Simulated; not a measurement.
**CaCd2P2: a line through an energy map**

Aim: follow the energy of CaCd2P2 (P-3m1, No. 164; 5 atoms in the cell) along one coordinate, volume per atom at fixed shape, with the other held at shift of P4 along [0 0 1] = −0.316 Å.

Program: an electronic-structure code. Level of theory: DFT PBE, scalar-relativistic, plane waves, PAW. These are calculated values, not measurements.

18 further runs of the same task are left out: 2 that didn't finish, 16 set aside as unsound or not needed.

### Step 1. The starting structure

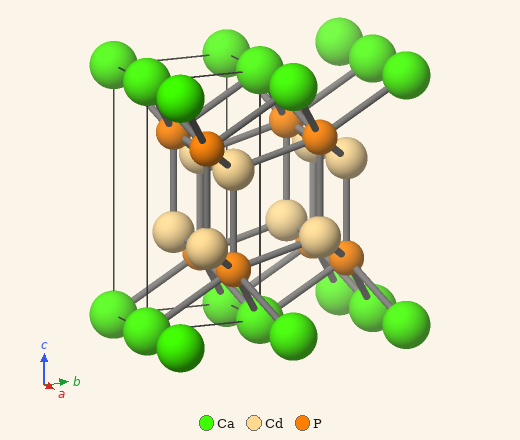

The starting structure, seen slightly off an axis (calcium green, cadmium orange, phosphorus orange). 2×2×1 cells are drawn. Atoms on the faces are drawn again on the opposite ones.

Coordinates:

```cif
data_structure
_symmetry_space_group_name_H-M 'P 1'
_symmetry_Int_Tables_number 1
_cell_length_a 4.3124
_cell_length_b 4.3124
_cell_length_c 7.0624
_cell_angle_alpha 90.000
_cell_angle_beta 90.000
_cell_angle_gamma 120.000
_cell_volume 113.74
loop_
_atom_site_label
_atom_site_type_symbol
_atom_site_fract_x
_atom_site_fract_y
_atom_site_fract_z
_atom_site_occupancy
Ca1 Ca 0.00000 0.00000 0.00000 1
Cd1 Cd 0.33333 0.66667 0.63896 1
Cd2 Cd 0.66667 0.33333 0.36104 1
P1 P 0.33333 0.66667 0.23936 1
P2 P 0.66667 0.33333 0.76064 1
```

This cell was relaxed beforehand with the same method: volume 22.75 Å³/atom, gap on the mesh 0.82 eV.

### Step 2. Plan of the line

Atoms count from 1 in the order of the input.

The energy is mapped over a free internal coordinate and the cell.

The axes are (1) shift of P4 along [0 0 1], its symmetry partners moved as symmetry demands (measured in the relaxed cell): 7 values from −0.316 Å; (2) volume per atom at fixed shape: 7 values from 20.93 to 24.57 Å³.

Nothing else is relaxed (all other coordinates fixed). Energies count from the relaxed crystal. Points are written as (first, second).

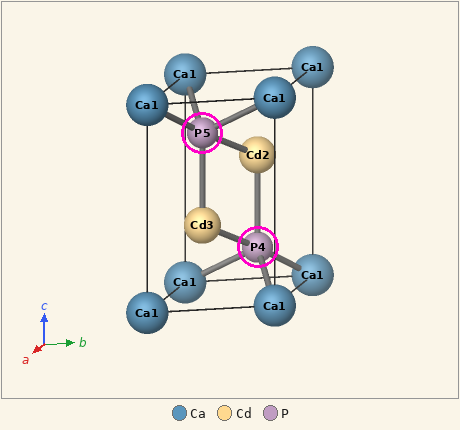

The geometry at (−0.316 Å, 20.93 Å³). Rings mark the moved atoms.

### Step 3. Point (−0.316 Å, 20.93 Å³)

input.yaml

```yaml
crystal:
  lattice:
    - [4.1942243015, 0.0, 0.0]
    - [-2.0971121507, 3.6323047943, 0.0]
    - [0.0, 0.0, 6.8688581243]
  atoms:
    - { symbol: Ca, position: [0.0, 0.0, 0.0] }
    - { symbol: Cd, position: [0.3333333333, 0.6666666667, 0.6389582445] }
    - { symbol: Cd, position: [0.6666666667, 0.3333333333, 0.3610417555] }
    - { symbol: P, position: [0.3333333333, 0.6666666667, 0.1946151523] }
    - { symbol: P, position: [0.6666666667, 0.3333333333, 0.8053848477] }
basis:
  ecutwfc: 420
kpoints:
  mp_grid: { grid: [9, 9, 4] }
hamiltonian:
  xc: pbe
  pseudopotentials: { kind: paw }
scf:
  occupations: { method: gaussian, width: 0.05 }
output:
  forces: true
  stress: true
  eigenvalues: true
```

The run is started by

```
$ dft run input.yaml --threads 1 --pin off --max-ram 2048MiB --backend cpu --events-out ev --progress --plain --runs-dir out
```

Output, shortened:

```text
Warning: RAYON_NUM_THREADS=1 ignored (pool sized by the plan → 1); use --threads N
[...]
Pseudopotentials: kind: paw
Pseudopotential: Ca, paw, valence charge 10, recommended cutoff 420 eV (normal), Ca.paw
Pseudopotential: Cd, paw, valence charge 20, recommended cutoff 420 eV (normal), Cd.paw
Pseudopotential: P, paw, valence charge 5, recommended cutoff 420 eV (normal), P.paw
Functional definition: PBE
[...]
Crystal: 5 atoms, lattice volume = 104.645 Å³
Basis set: ecut = 420 eV, 1997 PW (Γ), exchange–correlation on 60×60×96 points (8 copies of the dense FFT grid, shifted against one another)
Bands: 36, of which v1, the nominal top of the filled ones, is band 30 counted from 1 (29 counted from 0)
Symmetry: 12 space group operations
Space group: P-3m1 (ITA 164), of the structure as read, at distance tolerance 4.7e-5 Å
k-points: 43 of 324
[...]
SCF iter   1: F=—  HF=-19839.406070 eV  |F-HF|=—  |Δ(HF+E_count)|=         —  Δρ=2.40e-3  dr2=2.70e-2  ethr=1.77e-3  ⟨swp⟩=9.2  Hψ=7351  notcnv=0
[...]
SCF iter   7: F=-19839.401803 eV  HF=-19839.401803 eV  |F-HF|=7.78e-9  |Δ(HF+E_count)|=   1.88e-8  Δρ=2.85e-6  dr2=9.96e-9  ethr=1.67e-10  ⟨swp⟩=4.0  Hψ=4926  notcnv=0
[...]
SCF converged after 7 iterations
Free energy (F): -19839.401803 eV
[...]
E sigma→0 (E₀):  -19839.401803 eV
Fermi energy:    10.842499 eV
[...]
--- Forces (eV/Å), atoms counted from 1 ---
  atom   1  Ca     0.00000000    -0.00000000     0.00000000
  atom   2  Cd     0.00000000    -0.00000000     0.09337715
  atom   3  Cd    -0.00000000     0.00000000    -0.09337715
  atom   4  P      0.00000000    -0.00000000     1.89694740
  atom   5  P     -0.00000000     0.00000000    -1.89694740
[...]
--- Stress (GPa, compression-positive) ---
        5.924203       0.000000      -0.000000
       -0.000000       5.924203       0.000000
       -0.000000       0.000000       2.084632
  P = ⅓ Tr σ = 4.6443 GPa (46.443 kbar)
--- Band table (eV; the first three rows and the last of 43) ---
[...]
```

It took 18 s on 1 thread of Arm Neoverse N1, shared host; peak memory 0.41 GiB.

That is 138 meV/atom from the zero.

### Step 4. The run at (−0.316 Å, 21.54 Å³)

Changes to input.yaml since step 3:

```diff
@@ -2,5 +2,5 @@
   lattice:
-    - [4.1942243015, 0.0, 0.0]
-    - [-2.0971121507, 3.6323047943, 0.0]
-    - [0.0, 0.0, 6.8688581243]
+    - [4.2343210638, 0.0, 0.0]
+    - [-2.1171605319, 3.667029609, 0.0]
+    - [0.0, 0.0, 6.9345243719]
   atoms:
```

The run is started by

```
$ dft run input.yaml --threads 1 --pin off --max-ram 2048MiB --backend cpu --events-out ev --progress --plain --runs-dir out
```

Output, shortened:

```text
Warning: RAYON_NUM_THREADS=1 ignored (pool sized by the plan → 1); use --threads N
[...]
[... 5 set-up lines as earlier in the session ...]
[...]
Crystal: 5 atoms, lattice volume = 107.675 Å³
Basis set: ecut = 420 eV, 2093 PW (Γ), exchange–correlation on 60×60×96 points (8 copies of the dense FFT grid, shifted against one another)
Bands: 36, of which v1, the nominal top of the filled ones, is band 30 counted from 1 (29 counted from 0)
[... 1 set-up line as earlier in the session ...]
Space group: P-3m1 (ITA 164), of the structure as read, at distance tolerance 4.8e-5 Å
k-points: 43 of 324
[...]
SCF iter   1: F=—  HF=-19839.473318 eV  |F-HF|=—  |Δ(HF+E_count)|=         —  Δρ=2.35e-3  dr2=2.52e-2  ethr=1.77e-3  ⟨swp⟩=9.3  Hψ=7383  notcnv=0
[...]
SCF iter   7: F=-19839.469364 eV  HF=-19839.469364 eV  |F-HF|=9.26e-9  |Δ(HF+E_count)|=   3.01e-8  Δρ=2.95e-6  dr2=1.13e-8  ethr=1.67e-10  ⟨swp⟩=4.2  Hψ=4960  notcnv=0
[...]
SCF converged after 7 iterations
Free energy (F): -19839.469364 eV
[...]
E sigma→0 (E₀):  -19839.469364 eV
Fermi energy:    10.386006 eV
[...]
--- Forces (eV/Å), atoms counted from 1 ---
  atom   1  Ca     0.00000000     0.00000000     0.00000000
  atom   2  Cd    -0.00000000     0.00000000     0.13358466
  atom   3  Cd     0.00000000    -0.00000000    -0.13358466
  atom   4  P      0.00000000     0.00000000     1.86232564
  atom   5  P     -0.00000000    -0.00000000    -1.86232564
[...]
--- Stress (GPa, compression-positive) ---
        3.653272       0.000000       0.000000
        0.000000       3.653272      -0.000000
       -0.000000      -0.000000       0.341573
  P = ⅓ Tr σ = 2.5494 GPa (25.494 kbar)
--- Band table (eV; the first three rows and the last of 43) ---
[...]
```

Wall time 18 s (1 thread of Arm Neoverse N1, shared host); peak memory 0.42 GiB.

On the map this point reads 125 meV/atom.

### Step 5. Grid point (−0.316 Å, 22.14 Å³)

Changes to input.yaml since step 4:

```diff
@@ -2,5 +2,5 @@
   lattice:
-    - [4.2343210638, 0.0, 0.0]
-    - [-2.1171605319, 3.667029609, 0.0]
-    - [0.0, 0.0, 6.9345243719]
+    - [4.2737368258, 0.0, 0.0]
+    - [-2.1368684129, 3.7011646602, 0.0]
+    - [0.0, 0.0, 6.9990753491]
   atoms:
```

The run is started by

```
$ dft run input.yaml --threads 1 --pin off --max-ram 2048MiB --backend cpu --events-out ev --progress --plain --runs-dir out
```

Output, shortened:

```text
[...]
SCF converged after 7 iterations
Free energy (F): -19839.500076 eV
[...]
E sigma→0 (E₀):  -19839.500076 eV
Fermi energy:    9.952869 eV
[...]
--- Forces (eV/Å), atoms counted from 1 ---
  atom   1  Ca     0.00000000     0.00000000     0.00000000
  atom   2  Cd     0.00000000     0.00000000     0.17040340
  atom   3  Cd     0.00000000    -0.00000000    -0.17040340
  atom   4  P      0.00000000     0.00000000     1.82529629
  atom   5  P      0.00000000    -0.00000000    -1.82529629
[...]
--- Stress (GPa, compression-positive) ---
        1.685447       0.000000       0.000000
        0.000000       1.685447      -0.000000
       -0.000000      -0.000000      -1.154475
  P = ⅓ Tr σ = 0.7388 GPa (7.388 kbar)
--- Band table (eV; the first three rows and the last of 43) ---
[...]
```

Run time: 19 s. Hardware: 1 thread of Arm Neoverse N1, shared host; peak memory 0.43 GiB.

Energy on the map's scale: 119 meV/atom.

### Step 6. Point (−0.316 Å, 22.75 Å³)

Changes to input.yaml since step 5:

```diff
@@ -2,5 +2,5 @@
   lattice:
-    - [4.2737368258, 0.0, 0.0]
-    - [-2.1368684129, 3.7011646602, 0.0]
-    - [0.0, 0.0, 6.9990753491]
+    - [4.3124049488, 0.0, 0.0]
+    - [-2.1562024744, 3.734652237, 0.0]
+    - [0.0, 0.0, 7.0624019219]
   atoms:
@@ -24 +24,5 @@
   eigenvalues: true
+  write_density: true
+  write_potential: true
+  elf: true
+  volumetric_format: npy
```

The run is started by

```
$ dft run input.yaml --threads 1 --pin off --max-ram 2048MiB --backend cpu --events-out ev --progress --plain --runs-dir out
```

Output, shortened:

```text
[...]
SCF converged after 7 iterations
Free energy (F): -19839.498919 eV
[...]
E sigma→0 (E₀):  -19839.498919 eV
Fermi energy:    9.542551 eV
[...]
--- Forces (eV/Å), atoms counted from 1 ---
  atom   1  Ca    -0.00000000     0.00000000     0.00000000
  atom   2  Cd     0.00000000     0.00000000     0.20402395
  atom   3  Cd    -0.00000000    -0.00000000    -0.20402395
  atom   4  P      0.00000000     0.00000000     1.78659578
  atom   5  P      0.00000000    -0.00000000    -1.78659578
[...]
--- Stress (GPa, compression-positive) ---
       -0.016726       0.000000       0.000000
        0.000000      -0.016726      -0.000000
        0.000000      -0.000000      -2.435352
  P = ⅓ Tr σ = -0.8229 GPa (-8.229 kbar)
--- Band table (eV; the first three rows and the last of 43) ---
[...]
```

Wall time 24 s (1 thread of Arm Neoverse N1, shared host); peak memory 0.42 GiB.

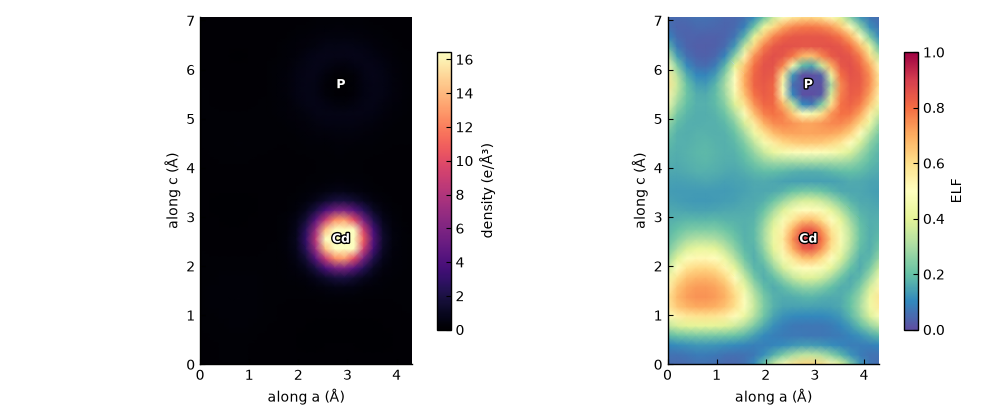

Density (left) and ELF (right) in a lattice plane of the grid's cell (edges 4.31 and 7.06 Å, at 0.333 of the third edge), which holds Cd and P. Only atoms in the plane are labelled; the density scale stops at 16.43 e/Å³. Both are smooth fields of the valence electrons: close to the nuclei they are not physical.

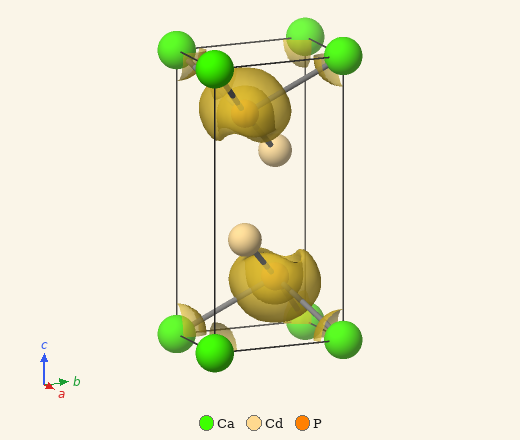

Surface of ELF = 0.80, drawn in one cell.

Maxima of ELF outside the ion cores: 0.86 in the shell around P, 0.9 Å from P; 0.86 on the P–Cd line, 0.9 Å from P; 0.86 beside P, off the lines to its neighbours, 0.9 Å from P.

On the map this point reads 119 meV/atom.

(Part 1 of 2 ends here.)
